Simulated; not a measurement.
**Run report: Mo, geometry relaxation (part 2 of 3)**

The same run, continued: Mo (slab, 16 atoms in the cell); DFT PBE+D3(BJ), scalar-relativistic, plane waves, PAW, no spin polarisation; cutoff 420 eV, 6×6×1 k-mesh, Gaussian smearing of 0.1 eV. The structure derives from an entry of the Crystallography Open Database. The input holds or restrains some coordinates. It belongs to a series of runs on one base structure; here: clean slab, lower half held.

Geometry of the input (Å; fractional positions):
```
5.4217  0.0000  0.0000
-1.8072  5.1116  0.0000
0.0000  0.0000  23.6402
Mo 0.2500  0.2500  0.3596
Mo 0.2500  0.7500  0.3596
Mo 0.7500  0.2500  0.3596
Mo 0.7500  0.7500  0.3596
Mo 0.5000  0.5000  0.4532
Mo 0.5000  0.0000  0.4532
Mo -0.0000  0.5000  0.4532
Mo 0.0000  0.0000  0.4532
Mo 0.7500  0.7500  0.5468
Mo 0.7500  0.2500  0.5468
Mo 0.2500  0.7500  0.5468
Mo 0.2500  0.2500  0.5468
Mo 0.0000  0.0000  0.6404
Mo -0.0000  0.5000  0.6404
Mo 0.5000  0.0000  0.6404
Mo 0.5000  0.5000  0.6404
```

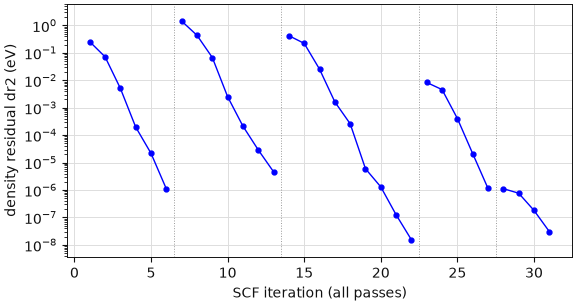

Convergence of the self-consistent field: density residual dr2 against the SCF iteration. The dotted lines part the SCF passes of the relaxation: geometry steps, rejected trials and re-solves on a re-selected basis. The 5 passes take 4 to 9 iterations each, 31 in all.

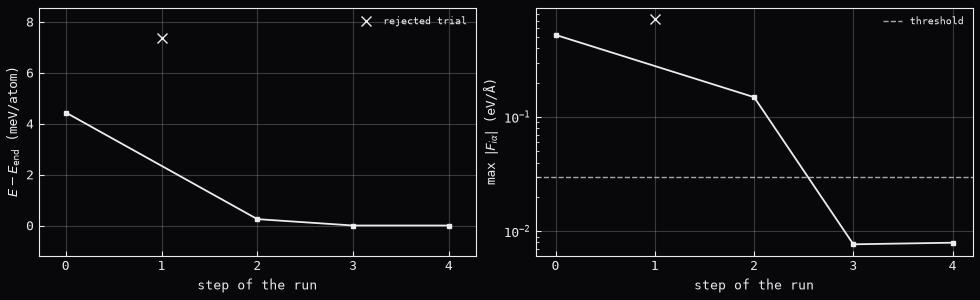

Progress of the restrained relaxation, step by step (the first geometry is step 0 here and step 1 in the log).

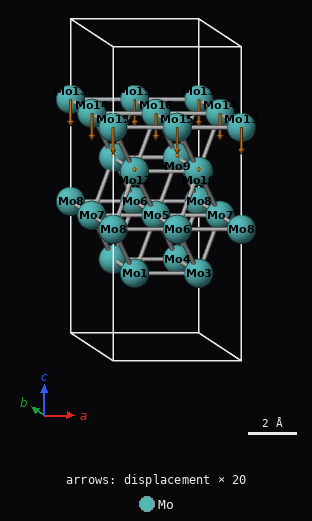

The starting structure with the displacements as orange arrows, magnified 20 times (ball-and-stick view of the cell of the calculation, with the vacuum cut short, seen slightly off an axis). Over 4 geometry steps the energy falls by 4.4 meV per atom. The largest force component left free by the constraints goes from 0.52 to 0.0079 eV/Å. The line search rejected the trial step at point 1 (counted from 0) and went back. The largest moves, 0.060 Å, are those of Mo13, Mo14, Mo15 and Mo16. The cell stays as it was. Among the contacts that change: Mo10–Mo14 2.711 → 2.654 Å, Mo5–Mo12 2.711 → 2.719 Å. (Atoms are counted from 1 in the order of the input.)

```
WARN: The output density's exchange-correlation potential varies sharply where the density is thin. Do not read a vacuum level from v_tot or v_xc, or from such a field of the output density. On a cell that repeats whose density bears no net charge and no dipole along the vacuum's axis use v_es (v_loc + v_h of the components); under efield.dipole_correction with no amplitude use v_es + v_field, which holds any external_charges[].barrier, or the levels of the report's work_function block, which leave it out; under a non-zero efield.amplitude the vacuum is tilted and has no level; on a cell that repeats and bears such a dipole with no correction it is tilted too, and efield.dipole_correction with no amplitude gives each side of its ramp a level where efield: is served; in a cell that repeats whose density bears a net charge (total_charge, or a fill off its count) it is curved and has none; of a slab under crystal.periodic whose density bears no net charge use v_es, which has a level on each side, short of where the two are joined; of another it falls or rises all the way out and has none; of a slab beside external_charges read slab_vacuum_level instead, which it has where they leave it neutral. The grid or the basis barely resolves most such structure, and the values can differ between equally converged runs; as a rule a tighter scf.convergence.dr2_threshold does not remove it. Where the density itself ripples (under the LDA too) a higher basis.ecutwfc lessens it. The files hold the spikes' plane waves up to the density's cutoff. Files: v_tot_of_output_density and the like, and their columns of v_z.tsv (output.write_potential); v_xc_of_output_density and the like, and their columns of v_comp_z.tsv (output.write_potential_components). Measured: with its Gaussian average of σ = 0.25 Å subtracted twice, the exchange-correlation potential is over 0.1 eV at 8 of the grid points where the equally averaged density (valence and model cores) is under 1e-3 e/Å³, and 0.132 eV at the most among them, at an averaged density of 7.0e-9 e/Å³. See output.write_potential in the manual, Limitations
SCF converged after 4 iterations
Free energy (F): -79295.124619 eV
Harris-Foulkes:  -79295.124619 eV  (|F-HF|=1.39e-8)
Internal energy: -79295.057549 eV  (E = F + TS)
E sigma→0 (E₀):  -79295.091084 eV
Entropy (-TS):   -0.067070 eV (-4.192 meV/atom)
Fermi energy:    5.269709 eV
Dipole field:    D = 0.003916 V/Å  (p = 0.014180 e·Å, saw-weighted, corrected)
Work function:   Φ+ = 4.6290 eV   Φ− = 4.7216 eV
Levels:          The Fermi level and band energies are counted from a zero that moves with the ramp; work functions are not
--- Per-component energies (eV) ---
  E_band       = -4408.341715
  E_kinetic    = 7045.871304
  E_local      = -272889.095629  (includes V_loc(G=0)·N_el)
  E_nonlocal   = 2293.239553
  E_hartree    = 132549.465164
  E_xc         = -2926.143892
  E_vxc        = -3650.868511  (∫ρ·V_xc dr)
  E_paw        = -51222.407927  (= ΣΔE_a)
  E_vpaw       = -2306.443335  (= ΣTr[D̂ρ^β])
  E_aug_tail   = 0.000713  (compensation charges beyond the density's cutoff)
  E_efield     = 0.000028  (sawtooth field / dipole correction)
  E_vefield    = 0.010864  (∫n·V_field dr)
  E_ewald      = 105862.566140
  E_disp       = -8.553003  (pairwise vdW)
  E_smearing   = -0.067070  (= −TS)
  E_closure    = 0.000000  (closes the sum)
  Σ components = -79295.124619   (vs F -79295.124619, Δ=0.00e0)
--- Forces (eV/Å), atoms counted from 1 ---
  atom   1  Mo     0.00000000    -0.00000000     0.46472314
  atom   2  Mo     0.00000000     0.00000000     0.46472314
  atom   3  Mo     0.00000000     0.00000000     0.46472314
  atom   4  Mo     0.00000000     0.00000000     0.46472314
  atom   5  Mo    -0.00000000    -0.00000000    -0.47741472
  atom   6  Mo    -0.00000000     0.00000000    -0.47741472
  atom   7  Mo    -0.00000000     0.00000000    -0.47741472
  atom   8  Mo    -0.00000000     0.00000000    -0.47741472
  atom   9  Mo     0.00000000     0.00000000     0.00794598
  atom  10  Mo     0.00000000     0.00000000     0.00794598
  atom  11  Mo     0.00000000     0.00000000     0.00794598
  atom  12  Mo     0.00000000     0.00000000     0.00794598
  atom  13  Mo     0.00000000    -0.00000000     0.00468795
  atom  14  Mo     0.00000000     0.00000000     0.00468795
  atom  15  Mo     0.00000000     0.00000000     0.00468795
  atom  16  Mo     0.00000000     0.00000000     0.00468795
  max |Σ_I F_I| component: 2.31e-4 eV/Å
--- Band table (eV; the first three rows and the last of 13) ---
  k-point 0: bands = ["-56.0925", "-55.9683", "-55.8607", "-55.8607", "-55.8568", "-55.8568", "-55.8184", "-55.7605", "-55.7405", "-55.7278", "-55.6385", "-55.6385", "-55.6350", "-55.6350", "-55.5296", "-55.5177", "-30.7867", "-30.7640", "-30.7640", "-30.7408", "-30.7408", "-30.6669", "-30.5909", "-30.4170", "-30.4170", "-30.3760", "-30.3760", "-30.3040", "-30.3030", "-30.2722", "-30.2548", "-30.2418", "-30.0789", "-29.9472", "-29.8366", "-29.8366", "-29.8164", "-29.8164", "-29.7858", "-29.7858", "-29.7818", "-29.7818", "-29.7636", "-29.7617", "-29.7348", "-29.7169", "-29.5849", "-29.5641", "-29.4443", "-29.4443", "-29.4217", "-29.4217", "-29.4093", "-29.3884", "-29.3817", "-29.3794", "-29.2662", "-29.2316", "-29.2088", "-29.2088", "-29.2020", "-29.2020", "-29.1069", "-29.1010", "-1.5902", "-0.3744", "-0.1192", "0.0218", "0.0443", "0.1037", "0.1339", "0.1339", "0.1611", "0.1611", "0.3923", "0.8312", "1.0426", "1.1589", "1.1589", "1.1960", "1.1960", "1.3252", "1.8494", "1.9264", "1.9264", "1.9304", "1.9304", "2.1854", "2.4068", "2.4068", "2.4102", "2.4102", "2.4751", "3.2630", "3.3073", "3.6723", "3.7216", "3.7383", "3.8251", "4.0060", "4.2287", "4.3435", "4.3435", "4.3658", "4.3658", "5.3705", "5.6323", "5.7873", "5.7898", "6.0529", "6.2637", "6.2637", "6.2653", "6.2878", "6.2878", "6.3738", "6.4367", "6.6701", "6.7326", "6.7917", "6.7917", "6.8120", "6.8120", "6.8944", "6.9348", "6.9485", "6.9485", "7.0008", "7.0008", "7.0150", "7.1111", "7.4511", "7.5893", "7.7014", "7.8391"]
  k-point 1: bands = ["-56.0796", "-55.9588", "-55.8887", "-55.8655", "-55.8525", "-55.8406", "-55.8229", "-55.7522", "-55.7350", "-55.7334", "-55.6465", "-55.6421", "-55.6312", "-55.6273", "-55.5369", "-55.5256", "-30.7429", "-30.7427", "-30.7158", "-30.7108", "-30.6757", "-30.6426", "-30.5555", "-30.4066", "-30.3726", "-30.3565", "-30.3187", "-30.3169", "-30.2904", "-30.2586", "-30.2367", "-30.2278", "-30.0802", "-29.9558", "-29.9393", "-29.9109", "-29.8316", "-29.8167", "-29.8011", "-29.7857", "-29.7744", "-29.7479", "-29.7409", "-29.7368", "-29.7194", "-29.6926", "-29.5726", "-29.5468", "-29.4959", "-29.4695", "-29.4526", "-29.4468", "-29.4258", "-29.4201", "-29.4044", "-29.3906", "-29.2854", "-29.2698", "-29.2684", "-29.2527", "-29.2122", "-29.1961", "-29.1408", "-29.1354", "-1.3659", "-0.1581", "0.0707", "0.1477", "0.2068", "0.2582", "0.2659", "0.2912", "0.3139", "0.3347", "0.6213", "1.0257", "1.1940", "1.2345", "1.2621", "1.3196", "1.4021", "1.4286", "1.9103", "1.9465", "1.9988", "2.0619", "2.0714", "2.1571", "2.4366", "2.5156", "2.5200", "2.5435", "2.5871", "3.2155", "3.2945", "3.5089", "3.5893", "3.6232", "3.7051", "3.9400", "4.0053", "4.0144", "4.0194", "4.1960", "4.4478", "5.0504", "5.2711", "5.4240", "5.7053", "5.7189", "5.8691", "5.9124", "5.9913", "6.0033", "6.2244", "6.2833", "6.3704", "6.3801", "6.4168", "6.4527", "6.5947", "6.5962", "6.7356", "6.7756", "6.9050", "6.9347", "6.9863", "6.9896", "6.9910", "7.1019", "7.1528", "7.2444", "7.2573", "7.2806", "7.3940"]
  k-point 2: bands = ["-56.0436", "-55.9366", "-55.9333", "-55.8687", "-55.8612", "-55.8345", "-55.8140", "-55.7551", "-55.7296", "-55.7141", "-55.6685", "-55.6615", "-55.6113", "-55.6060", "-55.5569", "-55.5473", "-30.6828", "-30.6522", "-30.6438", "-30.5762", "-30.5664", "-30.5268", "-30.5266", "-30.3861", "-30.3401", "-30.3065", "-30.3058", "-30.3000", "-30.2886", "-30.1586", "-30.1564", "-30.1342", "-30.0559", "-29.9907", "-29.9531", "-29.9373", "-29.9312", "-29.9247", "-29.8544", "-29.8488", "-29.8236", "-29.7104", "-29.6939", "-29.6850", "-29.6667", "-29.6260", "-29.5906", "-29.5730", "-29.5576", "-29.5491", "-29.5075", "-29.4959", "-29.4959", "-29.4879", "-29.4201", "-29.4169", "-29.4021", "-29.3962", "-29.3709", "-29.3460", "-29.2112", "-29.1882", "-29.1780", "-29.1745", "-0.7705", "0.2868", "0.3493", "0.4845", "0.5145", "0.5940", "0.7237", "0.7361", "0.7909", "0.8124", "1.1448", "1.2566", "1.3816", "1.4807", "1.5493", "1.6095", "1.7277", "1.7922", "2.0402", "2.0573", "2.1214", "2.1409", "2.3405", "2.3740", "2.5743", "2.5890", "2.7704", "2.9334", "2.9335", "3.0149", "3.0881", "3.1539", "3.3122", "3.3717", "3.4066", "3.5337", "3.5711", "3.6806", "3.6837", "4.1864", "4.3696", "4.4557", "4.7546", "4.7972", "4.8205", "4.9383", "4.9497", "5.1697", "5.3799", "5.6248", "5.8540", "5.8835", "6.0490", "6.1591", "6.2251", "6.3394", "6.3899", "6.4924", "6.5047", "6.5662", "6.5725", "6.6128", "6.6645", "6.6766", "6.7337", "6.8336", "6.9120", "6.9329", "7.0449", "7.1709", "7.2933"]
  k-point 12: bands = ["-55.9569", "-55.9569", "-55.8713", "-55.8713", "-55.8486", "-55.8486", "-55.8484", "-55.8484", "-55.6463", "-55.6463", "-55.6382", "-55.6382", "-55.6344", "-55.6344", "-55.6308", "-55.6308", "-30.4664", "-30.4664", "-30.4622", "-30.4622", "-30.4420", "-30.4420", "-30.1781", "-30.1781", "-30.1526", "-30.1526", "-30.1189", "-30.1189", "-30.0838", "-30.0838", "-30.0387", "-30.0387", "-30.0360", "-30.0360", "-29.9673", "-29.9673", "-29.9177", "-29.9177", "-29.8270", "-29.8270", "-29.7456", "-29.7456", "-29.7314", "-29.7314", "-29.7214", "-29.7214", "-29.7070", "-29.7070", "-29.7002", "-29.7002", "-29.6607", "-29.6607", "-29.6152", "-29.6152", "-29.5203", "-29.5203", "-29.5089", "-29.5089", "-29.4795", "-29.4795", "-29.4793", "-29.4793", "-29.3830", "-29.3830", "0.3489", "0.3489", "0.9991", "0.9991", "1.3164", "1.3164", "1.4240", "1.4240", "1.5054", "1.5054", "1.7294", "1.7294", "2.0040", "2.0040", "2.0466", "2.0466", "2.2046", "2.2046", "2.2536", "2.2536", "2.4746", "2.4746", "2.6863", "2.6863", "2.7781", "2.7781", "3.0616", "3.0616", "3.1632", "3.1632", "3.3181", "3.3181", "3.7741", "3.7741", "3.9203", "3.9203", "4.0514", "4.0514", "4.1686", "4.1686", "4.2537", "4.2537", "4.3960", "4.3960", "4.4509", "4.4509", "4.4747", "4.4747", "4.5830", "4.5830", "4.7260", "4.7260", "5.1522", "5.1522", "5.4592", "5.4592", "5.5514", "5.5514", "5.5805", "5.5805", "5.7933", "5.7933", "5.9280", "5.9280", "6.1541", "6.1541", "6.2028", "6.2028", "6.8175", "6.8175", "7.0877"]
--- Relaxed structure (5 steps of the walk, 4 accepted, 0 SCFs on fresh bases) ---
  F+E_penalty+E_count = -79295.12461906 eV   max|allowed force component| = 7.946e-3 eV/Å
  atoms:
    - { symbol: Mo, position: [0.24999999999999997, 0.25, 0.3595571372] }
    - { symbol: Mo, position: [0.25, 0.75, 0.3595571372] }
    - { symbol: Mo, position: [0.75, 0.25, 0.3595571372] }
    - { symbol: Mo, position: [0.7499999999999999, 0.7499999999999999, 0.3595571372] }
    - { symbol: Mo, position: [0.49999999999999994, 0.5, 0.45318571239999994] }
    - { symbol: Mo, position: [0.49999999999999994, -5.048709793414476e-29, 0.45318571239999994] }
    - { symbol: Mo, position: [0.0, 0.49999999999999994, 0.45318571239999994] }
    - { symbol: Mo, position: [0.0, 0.0, 0.45318571239999994] }
    - { symbol: Mo, position: [0.7499999999999999, 0.7499999999999999, 0.5472619743173833] }
    - { symbol: Mo, position: [0.75, 0.25, 0.5472619743173833] }
    - { symbol: Mo, position: [0.25, 0.75, 0.5472619743173833] }
    - { symbol: Mo, position: [0.24999999999999997, 0.25, 0.5472619743173833] }
    - { symbol: Mo, position: [-6.129586014200134e-19, -5.485910206478424e-31, 0.6379104473801518] }
    - { symbol: Mo, position: [0.0, 0.49999999999999994, 0.6379104473801518] }
    - { symbol: Mo, position: [0.49999999999999994, -5.048709793414476e-29, 0.6379104473801518] }
    - { symbol: Mo, position: [0.49999999999999994, 0.5, 0.6379104473801518] }
```

Timing: a run of the PBE+D3(BJ) relaxation behind this (16 atoms in its input) took 5.4 min of wall time on 2 threads of AMD EPYC 7R43 (Zen 3), with a peak memory of 1.7 GiB. The command was `dft run input.yaml --threads 2 --pin off --max-ram 5120MiB --backend cpu --events-out ev --progress --plain --runs-dir out`. The host was shared with other jobs. The program was a development build.
